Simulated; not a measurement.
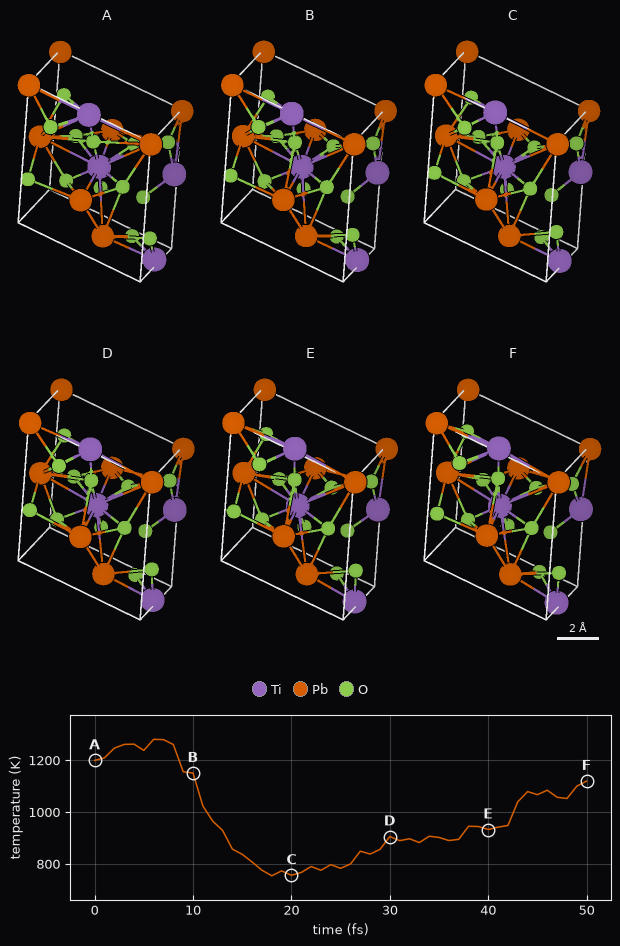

First-principles dynamics of TiPbO₃ with an interstitial Pb (21 atoms in the cell), 50 fs long. It starts from the last geometry of an earlier run, with fresh velocities. Frames (A at 0 fs, B at 10 fs, C at 20 fs, D at 30 fs, E at 40 fs, F at 50 fs) and the history of the run. The picture is a ball-and-stick view of the simulation cell, seen slightly off an axis. Bonds to atoms that aren't drawn are left out.

The calculation used DFT PBEsol, scalar-relativistic, plane waves, PAW. Settings: plane-wave cutoff 420 eV; k-point mesh 2 × 2 × 2; Fermi-Dirac smearing 0.02 eV; low-accuracy preset; Langevin thermostat (NVT); set temperature 1260 K; time step 1 fs; friction 0.005 per fs.

Input
```yaml
accuracy: low
crystal:
  lattice:
    - [-3.9646, 3.9646, 3.9646]
    - [3.9646, -3.9646, 3.9646]
    - [3.9646, 3.9646, -3.9646]
  atoms:
    - { symbol: Ti, position: [0.48088867, 0.48965986, 0.48527628] }
    - { symbol: Pb, position: [-0.00185374, 0.00303661, -0.01167396] }
    - { symbol: O, position: [0.41823302, 0.22215427, 0.25737126] }
    - { symbol: O, position: [0.2163146, 0.4527534, 0.25558801] }
    - { symbol: O, position: [0.28304183, 0.23966045, 0.55368599] }
    - { symbol: Ti, position: [0.04348007, -0.01186243, 0.53901591] }
    - { symbol: Pb, position: [0.56562162, 0.57841781, 0.04482491] }
    - { symbol: O, position: [0.03538342, 0.75379557, 0.2725993] }
    - { symbol: O, position: [0.74954584, -0.00578375, 0.2496763] }
    - { symbol: O, position: [0.7243948, 0.7428622, 0.50796523] }
    - { symbol: Ti, position: [-0.02862739, 0.48834889, -0.02421486] }
    - { symbol: Pb, position: [0.52872554, 0.01336661, 0.51091566] }
    - { symbol: O, position: [-0.04228929, 0.19001091, 0.7575106] }
    - { symbol: O, position: [0.74970105, 0.48797898, 0.73048541] }
    - { symbol: O, position: [0.67195279, 0.21070118, -0.07264797] }
    - { symbol: Ti, position: [0.49732915, -0.01488838, 0.03398983] }
    - { symbol: Pb, position: [-0.19666479, 0.4363946, 0.30006941] }
    - { symbol: O, position: [0.52973573, 0.76455886, 0.77659963] }
    - { symbol: O, position: [0.20445273, -0.04314181, 0.79467418] }
    - { symbol: O, position: [0.26254477, 0.74093384, 0.04175322] }
    - { symbol: Pb, position: [0.15668873, 0.49718281, 0.67391592] }
basis:
  ecutwfc: 420.0
kpoints:
  mp_grid: { grid: [2, 2, 2] }
hamiltonian:
  xc: pbesol
scf:
  occupations: { method: fermi_dirac, width: 0.02 }
  lower_state_search: "off"
  convergence: { dr2_threshold: 0.1 }
md:
  timestep: 1
  n_steps: 50
  ensemble: nvt_langevin
  temperature: 1260.0
  initial_velocities: maxwell_boltzmann
  seed: 945272
  friction: 0.005
```

Run as
```bash
dft run input.yaml --threads 2 --pin off --max-ram 5120MiB --backend cpu --events-out ev --progress --plain --runs-dir out
```

Q: Describe the run.

A: In the second half of the run the atoms are, in the root-mean-square, this far from where they began (common drift taken out): O 0.33 Å, Ti 0.24 Å, Pb 0.11 Å. The run lasts only 50 fs, too short to tell vibration from diffusion. Over the second half the temperature averages 947 K (spread ±95 K). The potential energy still changes at the end, so equilibrium isn't shown. The potential energy in the second half lies on average 47.5 meV per atom above the first frame. The self-consistency threshold is loose, so the forces are noisy.

Limits of the set-up: the k-point mesh may be coarse for a cell with partly filled bands; the program's low-accuracy preset was used; the periodic images lie only 6.9 Å apart, so the values are limited by the cell's size.

The run took 7.2 min on 2 threads of AMD EPYC 7571, on a shared host, peak memory 0.94 GiB.
